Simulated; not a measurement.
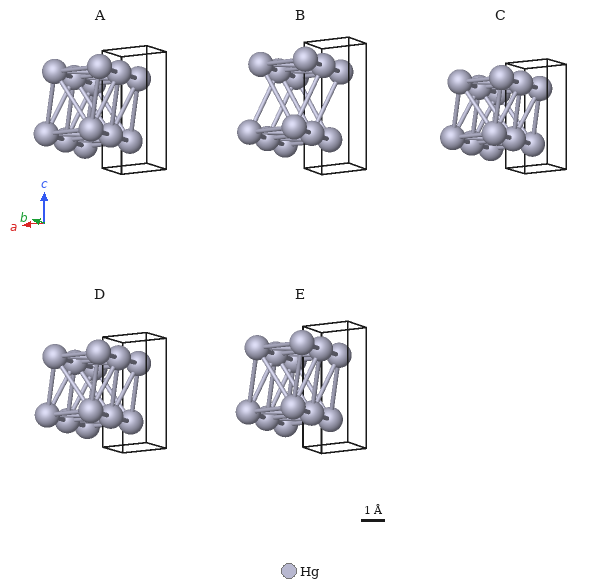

5 geometries from one relaxation of crystalline Hg (a generated structure, set up in Cmcm) (coarse preliminary run), in shuffled order. Style: ball-and-stick. Shown: the cell of the calculation, repeated 2 × 3 × 1 with one cell outlined, from a free direction.

Case: Au → Hg on all its sites, cell and atoms relaxed.

Method: DFT PBEsol, scalar-relativistic, plane waves, PAW. (plane-wave cutoff 420 eV; k-point mesh 8 × 8 × 4; occupations gaussian; smearing width 0.1 eV; no spin polarisation; cell and atoms relaxed; force threshold 0.05 eV/Å; at most 60 steps)

### Put them in the order of the run, from the start to the converged end.

C, D, A, E, B. They are steps 0, 1, 3, 5, 12, at +782 meV per atom, +277 meV per atom, +56.3 meV per atom, +43.1 meV per atom relative to the last. The largest moves relative to the cell, 0.26 Å, are those of Hg atoms. Cell: a = b 2.828 → 3.263 Å (+15.4 %), c 4.705 → 5.640 Å (+19.9 %), γ 121.5° → 128.4°. Volume +46.6 %. Some distances before and after: Hg–Hg 2.855 → 3.731 Å, Hg–Hg 2.828 → 3.263 Å, Hg–Hg 2.858 → 3.195 Å, Hg–Hg 2.764 → 2.838 Å. The space group stays Cmcm (No. 63). The energy falls by 782 meV per atom in 10 accepted moves (12 points after the start). Largest force component: 0.019 eV/Å at the start, 0.0021 eV/Å at the end. The pressure goes from 52.76 to −0.08 GPa. At 2 points the geometry stayed and the basis and grid were re-selected for the new cell (energy shift of 24.7 meV per atom at most each time). The run took roughly 60 core-seconds on a shared host.
